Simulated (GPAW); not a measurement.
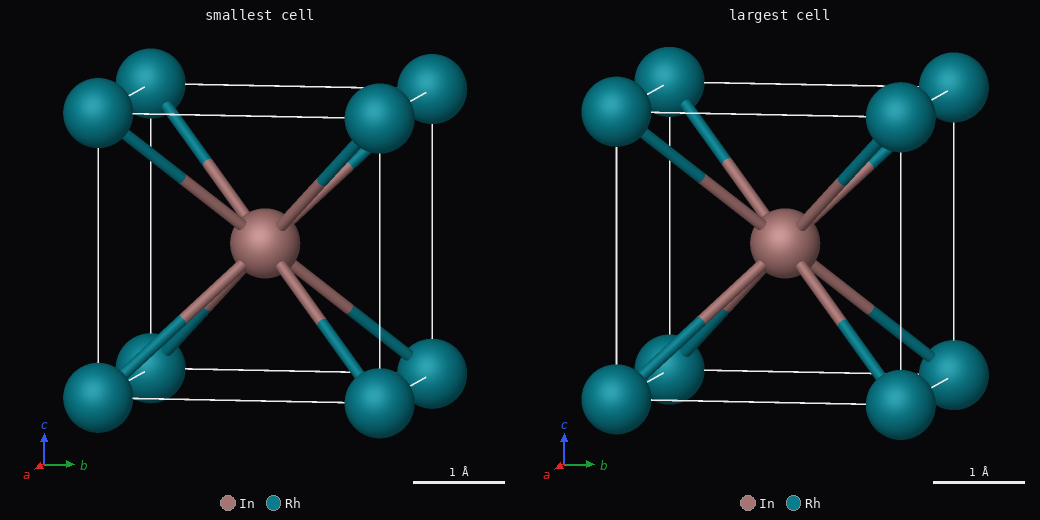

InRh, caesium chloride (CsCl, B2) type, space group Pm-3m (No. 221), relaxed (cell and atoms, zero pressure) with five choices of dispersion term on top of PBEsol; the smallest and the largest of the relaxed conventional cells are drawn to one scale (sticks follow a distance rule). The start was a structure as deposited in the Crystallography Open Database.

Alike in all runs: GPAW 26.7.0; functional PBEsol; potentials PAW data sets generated in the run's folder for this functional; cutoff 600 eV; k mesh 8 × 8 × 8 on the run's cell of 2 atoms; occupations fermi-dirac, width 0.05 eV; no spin polarisation; no spin-orbit coupling. All runs are metallic.

| level | volume (Å³/atom) | a (Å) |
| --- | --- | --- |
| D3(BJ)-ATM | 15.87 | 3.166 |
| D3 | 15.92 | 3.170 |
| none | 16.28 | 3.193 |
| D4 | ? | ? |
| D3(BJ) | 15.79 | 3.161 |

### What does D4 give?

Volume 15.96 Å³/atom; a 3.172 Å. That is between D3 and none in volume.

### Order the levels by the relaxed volume, smallest first.

D3(BJ) (15.79 Å³/atom), D3(BJ)-ATM (15.87 Å³/atom), D3 (15.92 Å³/atom), D4 (15.96 Å³/atom), none (16.28 Å³/atom). Rows within a few tenths of a per cent can't be told apart.

Caveat: later steps reuse the first step's grids; pairwise dispersion terms can overbind metals strongly.

Timing: 5 timed runs behind this (inputs of 2 atoms) took 50 to 74 s of wall time each (median 58 s), on one thread of Arm Neoverse V1. For example: PBEsol cell relaxation, 50 s; PBEsol+D3 cell relaxation, 56 s; PBEsol+D4 cell relaxation, 58 s; PBEsol+D3(BJ) cell relaxation, 74 s. This isn't a like-for-like benchmark. The hosts were shared with other jobs.
